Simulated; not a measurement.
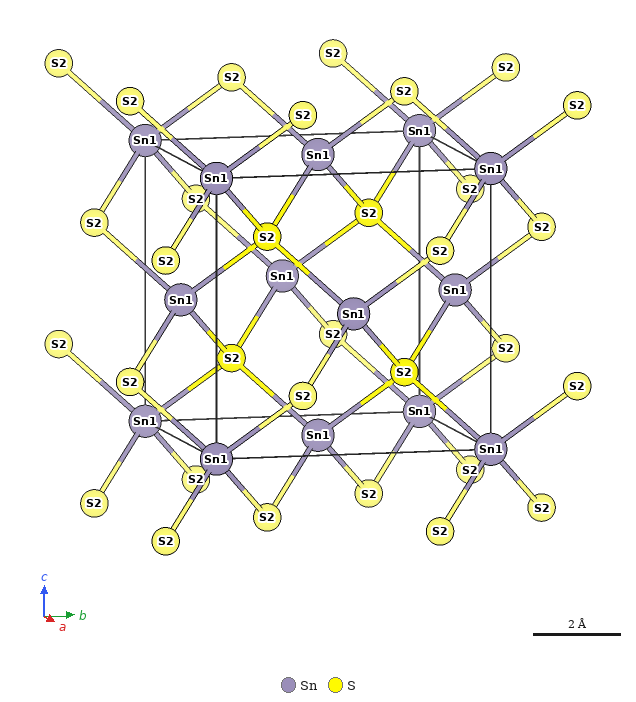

Fig. 1: The starting structure (ball-and-stick view of the cell 4 times as large as that of the calculation, set on its symmetry axes, seen slightly off an axis; neighbours outside the cell are drawn fainter; atoms are numbered from 1 in the order of the input). Near neighbours in the crystal (not all of them lie inside the picture): Sn has 4 S at 2.83 Å; S has 4 Sn at 2.83 Å.

# SnS: geometry relaxation

- system: SnS (F-43m, 2 atoms in the cell)
- method: DFT, PBE, dispersion d3bj, plane waves, PAW, no spin polarisation

The structure derives from a Materials Project entry. Figures and captions count atoms from 1; the log counts them from 0 in places.

## The program's output
```
Engine: dft, x86_64-unknown-linux-gnu
Pseudopotentials: kind: paw
Pseudopotential: Sn, paw, valence charge 14, recommended cutoff 420 eV (normal), Sn.paw
Pseudopotential: S, paw, valence charge 6, recommended cutoff 420 eV (normal), S.paw
Functional definition: PBE
  parameter kappa = 0.804
  parameter beta = 0.06672455060314922
  exchange = pbe_x(kappa = kappa, mu = beta*pi^2/3)
  correlation = pbe_c(beta = beta)
Crystal: 2 atoms, lattice volume = 69.620 Å³
Basis set: ecut = 420 eV, 1363 PW (Γ), exchange–correlation on 64×64×64 points (8 copies of the dense FFT grid, shifted against one another)
Bands: 14, of which v1, the nominal top of the filled ones, is band 10 counted from 1 (9 counted from 0)
Symmetry: 24 space group operations
Space group: F-43m (ITA 216), of the structure as read, at distance tolerance 4.1e-5 Å
k-points: 47 of 1000 (time reversal used)
Non-local potential: Sn, projectors of the file, l = 0: 2, l = 1: 2, l = 2: 2, l = 3: 2
Non-local potential: S, projectors of the file, l = 0: 2, l = 1: 2, l = 2: 2
PAW form: soft (Blöchl's): semilocal exchange-correlation on the pseudo side does not see the compensation charge
PAW one-centre angular grid: Sn, 590 points (default); XC on 64 Gauss nodes
PAW one-centre angular grid: S, 110 points (default); XC on 64 Gauss nodes
Initial density: superposition of atomic densities (neutral atoms: chi_scale 0, normalization atom), corrected by the library's trained network
Initial wavefunctions: pseudopotential atomic-orbital guess
Functional: x = pbe(κ = 0.804, μ = 0.2195149727645171), c = pbe(β = 0.06672455060314922)
SCF iter   1: F=—  HF=-6927.119461 eV  |F-HF|=—  |Δ(HF+E_count)|=         —  Δρ=2.77e-3  dr2=1.39e-2  ethr=1.77e-3  ⟨swp⟩=12.7  Hψ=3146  notcnv=3
preconditioner: auto → none  [insulator: Δε(μ)=0.266 eV  Ē_g=8.824 eV  σ=0.020 eV  W_gap=1.00  n_scr=14 (ndim 8)  ℏωp=14.1 eV  f_vac=0.102  D(μ)=0.00/eV (n_scr^D=0)  ε∞_Penn≈3.5]
iter 2 solved again at ethr=4.66e-6 eV; its pass at ethr=6.93e-5 eV (dr2=9.32e-4 eV) is discarded
SCF iter   2: F=—  HF=-6927.119533 eV  |F-HF|=—  |Δ(HF+E_count)|=   7.26e-5  Δρ=9.96e-4  dr2=9.20e-4  ethr=4.66e-6  ⟨swp⟩=3.6  Hψ=3285  notcnv=0  defer=27
SCF iter   3: F=—  HF=-6927.119350 eV  |F-HF|=—  |Δ(HF+E_count)|=   1.83e-4  Δρ=1.59e-4  dr2=1.71e-5  ethr=4.60e-6  ⟨swp⟩=3.3  Hψ=1411  notcnv=0  defer=16
SCF iter   4: F=—  HF=-6927.119347 eV  |F-HF|=—  |Δ(HF+E_count)|=   2.47e-6  Δρ=1.56e-5  dr2=2.39e-7  ethr=8.56e-8  ⟨swp⟩=4.2  Hψ=1801  notcnv=0  defer=4
SCF iter   5: F=-6927.119347 eV  HF=-6927.119348 eV  |F-HF|=4.07e-9  |Δ(HF+E_count)|=   3.51e-8  Δρ=2.07e-6  dr2=4.94e-9  ethr=1.20e-9  ⟨swp⟩=3.8  Hψ=1652  notcnv=0  defer=2
SCF 1 converged in 5 iterations: F = -6927.119347 eV  dr2 = 4.94e-9
  Residual-converged pass: ⟨swp⟩=3.9  Hψ=1704  notcnv=0  max |occ|·‖R‖ = 6.5e-6 eV (tolerance 6.7e-6 eV)  dr2=4.76e-9  dr2_onsite=3.50e-10  max |Δocc| = 4.7e-20
  greatest PAW one-centre occupation: 0.992 electrons in one spin orbital (limit 2), on the Sn atom at site 0 (counted from 0), in its partial waves of l = 2
relax step   1: F+E_penalty+E_count = -6927.11934750 eV  Δ(F+E_penalty+E_count) = +0.000e0 eV  max|allowed force component| = 7.401e-16 eV/Å  Δτ_max = 0.0000 Å  P = -0.529 GPa  Ω = 69.620 Å³  (5 SCF iters, dr2 threshold 1.00e-7 eV, accepted)
Crystal: 2 atoms, lattice volume = 68.312 Å³
Initial density: handed on by an earlier stage of this run
Initial wavefunctions: those handed on with the density
iter 1 solved again at ethr=1.03e-5 eV; its pass at ethr=1.00e-1 eV (dr2=2.06e-3 eV) is discarded
SCF iter   1: F=—  HF=-6927.119959 eV  |F-HF|=—  |Δ(HF+E_count)|=         —  Δρ=3.39e-4  dr2=1.77e-4  ethr=1.03e-5  ⟨swp⟩=5.1  Hψ=4108  notcnv=0
preconditioner: auto → none  [insulator: Δε(μ)=0.167 eV  Ē_g=8.866 eV  σ=0.020 eV  W_gap=1.00  n_scr=14 (ndim 8)  ℏωp=14.2 eV  f_vac=0.115  D(μ)=0.00/eV (n_scr^D=0)  ε∞_Penn≈3.6]
SCF iter   2: F=—  HF=-6927.119942 eV  |F-HF|=—  |Δ(HF+E_count)|=   1.73e-5  Δρ=1.46e-4  dr2=1.92e-5  ethr=8.83e-7  ⟨swp⟩=4.0  Hψ=1495  notcnv=0
iter 3 solved again at ethr=3.61e-9 eV; its pass at ethr=9.59e-8 eV (dr2=7.22e-7 eV) is discarded
SCF iter   3: F=—  HF=-6927.119932 eV  |F-HF|=—  |Δ(HF+E_count)|=   9.29e-6  Δρ=4.04e-5  dr2=7.73e-7  ethr=3.61e-9  ⟨swp⟩=3.9  Hψ=2755  notcnv=0
SCF iter   4: F=-6927.119932 eV  HF=-6927.119932 eV  |F-HF|=3.34e-8  |Δ(HF+E_count)|=   3.10e-7  Δρ=6.58e-6  dr2=3.35e-8  ethr=3.61e-9  ⟨swp⟩=2.2  Hψ=1140  notcnv=0
SCF 2 converged in 4 iterations: F = -6927.119932 eV  dr2 = 3.35e-8
  Residual-converged pass: ⟨swp⟩=4.0  Hψ=1764  notcnv=0  max |occ|·‖R‖ = 8.7e-6 eV (tolerance 9.4e-6 eV)  dr2=3.56e-8  dr2_onsite=6.94e-9  max |Δocc| = 2.6e-13
relax step   2: F+E_penalty+E_count = -6927.11993212 eV  Δ(F+E_penalty+E_count) = -5.846e-4 eV  max|allowed force component| = 8.882e-16 eV/Å  Δτ_max = 0.0000 Å  P = +0.417 GPa  Ω = 68.312 Å³  energy of the carried Pulay correction = +1.459e-4 eV  (4 SCF iters, dr2 threshold 2.00e-7 eV, accepted)
Crystal: 2 atoms, lattice volume = 68.883 Å³
iter 1 solved again at ethr=2.07e-6 eV; its pass at ethr=1.00e-1 eV (dr2=4.14e-4 eV) is discarded
SCF iter   1: F=—  HF=-6927.120635 eV  |F-HF|=—  |Δ(HF+E_count)|=         —  Δρ=1.48e-4  dr2=3.49e-5  ethr=2.07e-6  ⟨swp⟩=5.1  Hψ=4106  notcnv=0
preconditioner: auto → none  [insulator: Δε(μ)=0.199 eV  Ē_g=8.836 eV  σ=0.020 eV  W_gap=1.00  n_scr=14 (ndim 8)  ℏωp=14.1 eV  f_vac=0.123  D(μ)=0.00/eV (n_scr^D=0)  ε∞_Penn≈3.6]
SCF iter   2: F=—  HF=-6927.120632 eV  |F-HF|=—  |Δ(HF+E_count)|=   3.19e-6  Δρ=6.84e-5  dr2=4.21e-6  ethr=1.75e-7  ⟨swp⟩=4.0  Hψ=1619  notcnv=0
iter 3 solved again at ethr=5.53e-10 eV; its pass at ethr=2.11e-8 eV (dr2=1.11e-7 eV) is discarded
SCF iter   3: F=—  HF=-6927.120629 eV  |F-HF|=—  |Δ(HF+E_count)|=   2.25e-6  Δρ=1.75e-5  dr2=1.15e-7  ethr=5.53e-10  ⟨swp⟩=4.0  Hψ=2725  notcnv=0
SCF iter   4: F=-6927.120629 eV  HF=-6927.120629 eV  |F-HF|=8.79e-10  |Δ(HF+E_count)|=   5.48e-8  Δρ=1.14e-6  dr2=1.15e-9  ethr=5.53e-10  ⟨swp⟩=2.0  Hψ=1128  notcnv=0
SCF 3 converged in 4 iterations: F = -6927.120629 eV  dr2 = 1.15e-9
  Residual-converged pass: ⟨swp⟩=3.8  Hψ=1426  notcnv=0  max |occ|·‖R‖ = 9.3e-6 eV (tolerance 9.4e-6 eV)  dr2=1.30e-9  dr2_onsite=6.20e-11  max |Δocc| = 1.6e-17
relax step   3: F+E_penalty+E_count = -6927.12062938 eV  Δ(F+E_penalty+E_count) = -6.973e-4 eV  max|allowed force component| = 6.384e-16 eV/Å  Δτ_max = 0.0000 Å  P = +0.008 GPa  Ω = 68.883 Å³  energy of the carried Pulay correction = +8.192e-5 eV  (4 SCF iters, dr2 threshold 2.00e-7 eV, accepted)
Initial wavefunctions: pseudopotential atomic-orbital guess (no wavefunctions were taken with the density)
iter 1 solved again at ethr=5.02e-6 eV; its pass at ethr=1.00e-1 eV (dr2=1.00e-3 eV) is discarded
SCF iter   1: F=—  HF=-6927.120546 eV  |F-HF|=—  |Δ(HF+E_count)|=         —  Δρ=8.47e-6  dr2=1.55e-8  ethr=5.02e-6  ⟨swp⟩=13.3  Hψ=5719  notcnv=6
eigensolver tolerance schedule: the retry pair's looser diagonalisation over-reported the residual by 64703.31 of it (diagonalisation noise at an unbounded share of the residual, at the tolerance the schedule requests for it); recorded, not acted on — ethr = c·dr2/N_el stays at c = 1.0e-1
preconditioner: auto → none  [insulator: Δε(μ)=0.197 eV  Ē_g=8.835 eV  σ=0.020 eV  W_gap=1.00  n_scr=14 (ndim 8)  ℏωp=14.1 eV  f_vac=0.123  D(μ)=0.00/eV (n_scr^D=0)  ε∞_Penn≈3.6]
SCF iter   2: F=—  HF=-6927.120548 eV  |F-HF|=—  |Δ(HF+E_count)|=   2.09e-6  Δρ=4.39e-6  dr2=1.14e-8  ethr=7.77e-11  ⟨swp⟩=6.0  Hψ=2839  notcnv=0
SCF iter   3: F=—  HF=-6927.120548 eV  |F-HF|=—  |Δ(HF+E_count)|=   2.89e-9  Δρ=1.94e-6  dr2=2.03e-9  ethr=5.69e-11  ⟨swp⟩=3.2  Hψ=1467  notcnv=0
iter 4 solved again at ethr=1.01e-12 eV; its pass at ethr=1.02e-11 eV (dr2=2.02e-10 eV) is discarded
SCF iter   4: F=—  HF=-6927.120548 eV  |F-HF|=—  |Δ(HF+E_count)|=   1.19e-9  Δρ=3.45e-7  dr2=1.88e-10  ethr=1.01e-12  ⟨swp⟩=2.7  Hψ=2391  notcnv=0
SCF iter   5: F=-6927.120548 eV  HF=-6927.120548 eV  |F-HF|=9.09e-13  |Δ(HF+E_count)|=  4.91e-11  Δρ=2.54e-8  dr2=7.67e-13  ethr=1.00e-12  ⟨swp⟩=2.0  Hψ=1129  notcnv=0
SCF 4 converged in 5 iterations: F = -6927.120548 eV  dr2 = 7.67e-13
  Residual-converged pass: ⟨swp⟩=5.4  Hψ=2272  notcnv=0  max |occ|·‖R‖ = 9.8e-9 eV (tolerance 1.0e-8 eV)  dr2=1.36e-12  dr2_onsite=8.71e-14  max |Δocc| = 3.5e-17
relax step   4: F+E_penalty+E_count = -6927.12054778 eV  Δ(F+E_penalty+E_count) = +8.160e-5 eV  max|allowed force component| = 7.494e-16 eV/Å  Δτ_max = 0.0000 Å  P = +0.008 GPa  Ω = 68.883 Å³  stress off target by 8.02e-3 GPa  SCF on the basis re-selected at this cell (its energy is not comparable with the rows above)  (5 SCF iters)
```

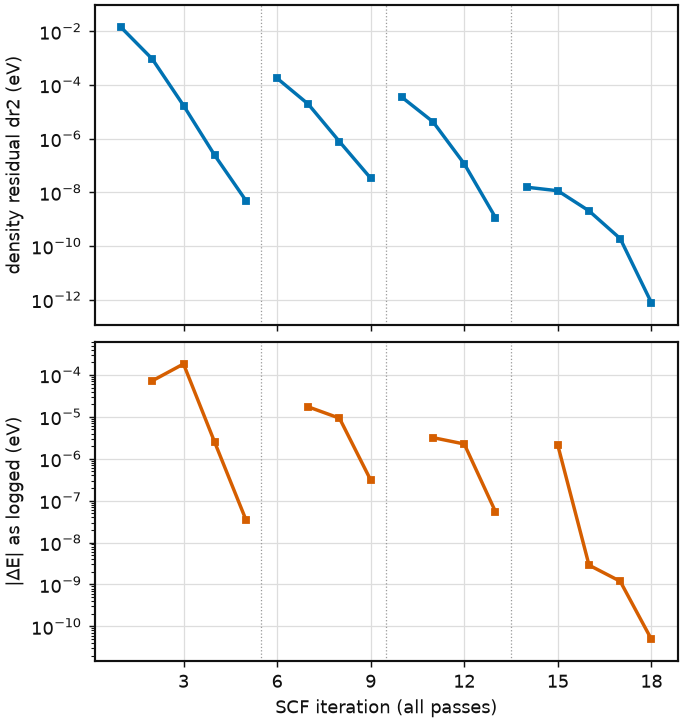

Fig. 2: Convergence of the self-consistent field: density residual dr2 and size of the energy change against the SCF iteration. The dotted lines part the SCF passes of the relaxation: geometry steps, rejected trials and re-solves on a re-selected basis. The passes take 5, 4, 4 and 5 iterations.

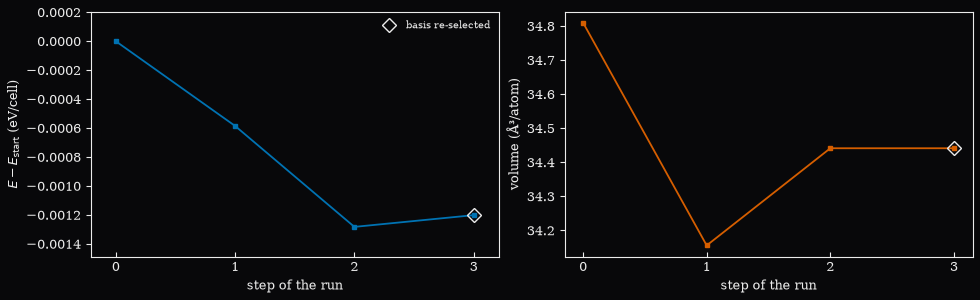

Fig. 3: Progress of the relaxation, step by step (the first geometry is step 0 here and step 1 in the log). Over 2 geometry steps the energy falls by 1.3 meV per cell of the calculation. All forces vanish by symmetry, so only the cell relaxes. The pressure goes from −0.53 to 0.01 GPa. The atoms keep their places relative to the cell (all moves are under 0.005 Å). A last SCF at the same geometry on a re-selected plane-wave basis shifts the energy by +0.1 meV per cell of the calculation.

```
basis re-selected at this cell: Δ(F+E_penalty+E_count) = +8.160e-5 eV, ΔP = +0.000 GPa vs the last step (what re-selecting the basis moved, of the pressure what is left beyond the Pulay correction that the steps carried, after the strain that the cell walked since its last selection, with what the two solves' SCF thresholds leave and, on support functions, any second-order correction that the steps lacked; it is no measure of the basis error at this ecutwfc). This SCF's stress stands 8.02e-3 GPa from its target on what of the cell is left free (relax.cell.stress_tol is 5.00e-2 GPa) and its largest allowed force component is 7.49e-16 eV/Å (relax.f_tol is 5.00e-3 eV/Å): within both
SCF converged after 5 iterations
Stability not checked: this state was not tested for a lower state beside it, because a direct minimisation reached the state, and no test of it is asked (direct_minimisation; see scf.lower_state_search)
Free energy (F): -6927.120548 eV
Harris-Foulkes:  -6927.120548 eV  (|F-HF|=9.09e-13)
Internal energy: -6927.120548 eV  (E = F + TS)
E sigma→0 (E₀):  -6927.120548 eV
Fermi energy:    5.016252 eV
--- Per-component energies (eV) ---
  E_band       = -171.545615
  E_kinetic    = 289.797693
  E_local      = -1427.415628  (includes V_loc(G=0)·N_el)
  E_nonlocal   = -4.368133
  E_hartree    = 752.852419
  E_xc         = -479.698672
  E_vxc        = -182.763969  (∫ρ·V_xc dr)
  E_paw        = -4731.812893  (= ΣΔE_a)
  E_vpaw       = -352.500379  (= ΣTr[D̂ρ^β])
  E_aug_tail   = 0.000001  (compensation charges beyond the density's cutoff)
  E_ewald      = -1325.982579
  E_disp       = -0.492756  (pairwise vdW)
  E_smearing   = -0.000000  (= −TS)
  E_closure    = 0.000000  (closes the sum)
  Σ components = -6927.120548   (vs F -6927.120548, Δ=0.00e0)
--- Forces (eV/Å), atoms counted from 1 ---
  atom   1  Sn     0.00000000    -0.00000000    -0.00000000
  atom   2  S     -0.00000000     0.00000000     0.00000000
  max |Σ_I F_I| component: 2.04e-16 eV/Å
--- Stress (GPa, compression-positive) ---
        0.008019      -0.000000      -0.000000
       -0.000000       0.008019      -0.000000
       -0.000000      -0.000000       0.008019
  P = ⅓ Tr σ = 0.0080 GPa (0.080 kbar)
--- Band table (eV; the first three rows and the last of 47) ---
  k-point 0: bands = ["-16.7202", "-16.7202", "-16.7202", "-16.7070", "-16.7070", "-8.0862", "-0.0145", "2.5388", "2.5388", "2.5388", "6.7596", "6.7596", "6.7596", "10.4179"]
  k-point 1: bands = ["-16.7205", "-16.7198", "-16.7198", "-16.7069", "-16.7069", "-8.0409", "-0.2897", "2.4841", "2.4841", "2.6989", "6.7034", "6.8583", "6.8583", "10.8324"]
  k-point 2: bands = ["-16.7215", "-16.7187", "-16.7187", "-16.7068", "-16.7068", "-7.9160", "-0.8862", "2.3516", "2.3516", "2.9258", "6.7938", "7.0877", "7.0877", "11.5901"]
  k-point 46: bands = ["-16.7269", "-16.7149", "-16.7113", "-16.7082", "-16.7050", "-7.3261", "-2.3666", "1.1137", "1.1844", "4.9161", "6.4131", "7.6601", "9.2743", "10.3322"]
--- Relaxed structure (3 steps of the walk, 3 accepted, 1 SCFs on fresh bases) ---
  F+E_penalty+E_count = -6927.12054778 eV   max|allowed force component| = 7.494e-16 eV/Å   (the final SCF, on the basis selected at the relaxed cell)
  cell:  # Å, volume = 68.8830 Å³
    - [3.0572232197373542e-33, 3.2535732604711116, 3.2535732604711116]
    - [3.2535732604711116, -1.4674671454739301e-32, 3.2535732604711116]
    - [3.2535732604711116, 3.2535732604711116, -1.8139524437108302e-32]
  atoms:
    - { symbol: Sn, position: [-5.279118948660047e-33, 5.593703318040161e-33, 6.36050271840419e-33] }
    - { symbol: S, position: [0.75, 0.75, 0.75] }
```

## Trajectory as extended XYZ (Å, eV, eV/Å), 4 frames, from step=1 to step=4
```
2
Lattice="0.0000 3.2651 3.2651 3.2651 0.0000 3.2651 3.2651 3.2651 0.0000" Properties=species:S:1:pos:R:3:forces:R:3 step=1 energy=-6927.11935 pressure_GPa=-0.53
Sn    0.0000    0.0000    0.0000    0.0000   0.0000   0.0000
S     4.8977    4.8977    4.8977    0.0000   0.0000   0.0000
2
Lattice="0.0000 3.2446 3.2446 3.2446 0.0000 3.2446 3.2446 3.2446 0.0000" Properties=species:S:1:pos:R:3:forces:R:3 step=2 energy=-6927.11993 pressure_GPa=0.42
Sn    0.0000    0.0000    0.0000    0.0000   0.0000   0.0000
S     4.8668    4.8668    4.8668    0.0000   0.0000   0.0000
2
Lattice="0.0000 3.2536 3.2536 3.2536 0.0000 3.2536 3.2536 3.2536 0.0000" Properties=species:S:1:pos:R:3:forces:R:3 step=3 energy=-6927.12063 pressure_GPa=0.01
Sn    0.0000    0.0000    0.0000    0.0000   0.0000   0.0000
S     4.8804    4.8804    4.8804    0.0000   0.0000   0.0000
2
Lattice="0.0000 3.2536 3.2536 3.2536 0.0000 3.2536 3.2536 3.2536 0.0000" Properties=species:S:1:pos:R:3:forces:R:3 step=4 energy=-6927.12055 pressure_GPa=0.01
Sn    0.0000    0.0000    0.0000    0.0000   0.0000   0.0000
S     4.8804    4.8804    4.8804    0.0000   0.0000   0.0000
```

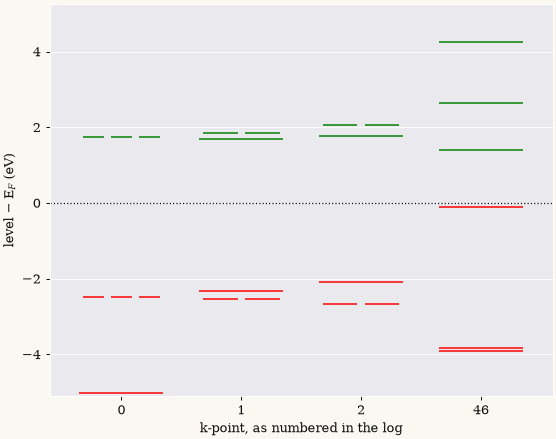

Fig. 4: Kohn–Sham levels near the Fermi level (dotted) at the few k-points that the log prints; levels within 0.02 eV of each other stand side by side. Among these points the highest filled and lowest empty levels are 1.50 eV apart; the gap on the full mesh, 0.20 eV, has an edge at a point that isn't printed.

This output came from the following input.

## Input file
```yaml
crystal:
  lattice:
    - [0.0, 3.265142, 3.265142]
    - [3.265142, 0.0, 3.265142]
    - [3.265142, 3.265142, 0.0]
  atoms:
    - { symbol: Sn, position: [0.0, 0.0, 0.0] }
    - { symbol: S, position: [0.75, 0.75, 0.75] }
basis:
  ecutwfc: 420
kpoints:
  mp_grid: { grid: [10, 10, 10] }
hamiltonian:
  xc: pbe
  dispersion: d3bj
scf:
  occupations: { method: gaussian, width: 0.02 }
  algorithm: direct_min
output:
  forces: true
  eigenvalues: true
  stress: true
relax:
  adjacent_minimum: "off"
  f_tol: 0.005
  max_steps: 80
  cell: { stress_tol: 0.05 }
```

Command:
```bash
dft run input.yaml --threads 1 --pin off --max-ram 2560MiB --backend cpu --events-out ev --progress --plain --runs-dir out
```

## Summary

| quantity | value |
| --- | --- |
| outcome | converged |
| space group (tolerance 0.01 Å) | F-43m (216) |
| electrons treated | 20 |
| free energy | −6927.1205 eV |
| Fermi energy | 5.016 eV |
| gap on the k-point mesh | 0.20 eV |
| pressure | 0.01 GPa |
| final volume | 68.88 Å³ |
| largest force (length of the vector) at the end | under 0.001 eV/Å |
| final cell | a = 4.601 Å, b = 4.601 Å, c = 4.601 Å, α = 60.00°, β = 60.00°, γ = 60.00° |
| hardware | 1 thread of AMD EPYC 7571, 32 GiB of memory available, shared host |
| wall time | 1.8 min |
| peak memory | 0.46 GiB |

## Notes

Settings chosen away from the usual ones: scf.algorithm set to direct_min.
